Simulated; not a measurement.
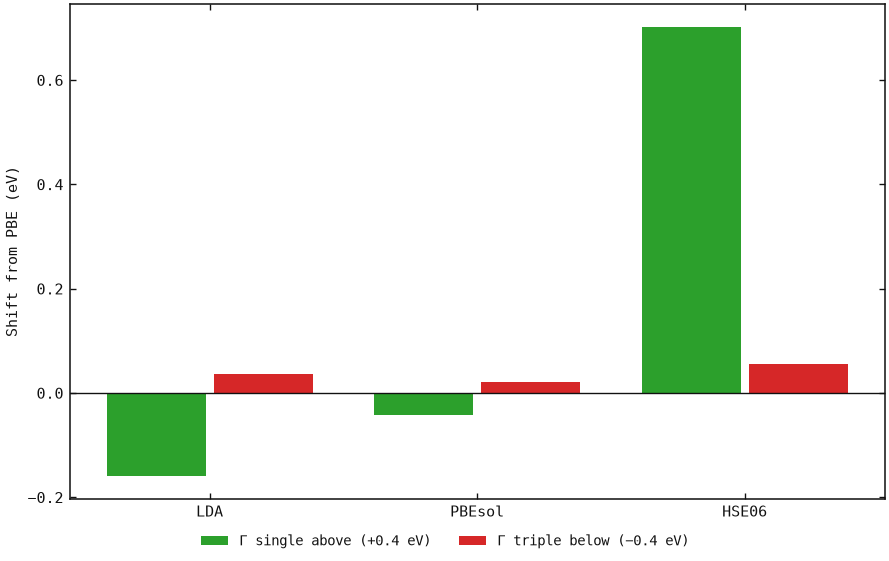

Levels near the Fermi level of rocksalt InP, space group Fm-3m (No. 225), 2 atoms in the primitive cell (cubic a = 5.538 Å), a metal, by four methods on one cell, as shifts from PBE. Each level is counted from the Fermi level of its run and named by k point, degeneracy (spin aside) and side; the legend gives its PBE energy.

Which method departs most from PBE, and how?

Answer. HSE06: it moves Γ single above by +0.70 eV and Γ triple below by +0.06 eV. At these levels the other methods stay within 0.16 eV of PBE.

| method | Γ single above (eV) | Γ triple below (eV) |
| --- | --- | --- |
| LDA | 0.27 | −0.34 |
| PBE | 0.43 | −0.37 |
| PBEsol | 0.38 | −0.35 |
| HSE06 | 1.13 | −0.32 |

Settings. LDA: built-in PAW, 8×8×8 k mesh, 420 eV cutoff, Fermi-Dirac smearing of 0.05 eV. PBE: built-in PAW, 8×8×8 k mesh, 420 eV cutoff, Fermi-Dirac smearing of 0.05 eV. PBEsol: built-in PAW, 8×8×8 k mesh, 420 eV cutoff, Fermi-Dirac smearing of 0.05 eV. HSE06: built-in PAW, 6×6×6 k mesh, 420 eV cutoff, Fermi-Dirac smearing of 0.05 eV. No run carries moments or holds spin-orbit coupling.

Spin-orbit coupling is left out, which matters for In. The usual form of InP is zincblende. LDA, PBEsol and HSE06: the PAW data sets were made with another functional. HSE06: the k mesh is thin for exact exchange. The meshes or smearings differ, which moves the Fermi levels by some hundredths of an eV or more.

Wall time of the runs with 2 atoms in the input: PBE single point, 0.8 s on 2 threads; PBEsol single point, 1.4 s on 2 threads; LDA single point, 1.6 s on 2 threads; HSE06 single point, 19 s on one NVIDIA H100 GPU, with 2 threads. They ran on 2 threads of various AMD EPYC, Arm Neoverse and Intel Xeon processors, plus one NVIDIA H100 GPU for one of the runs. The times give a sense of scale, and aren't a controlled comparison. The hosts were shared, and the program was a development build.
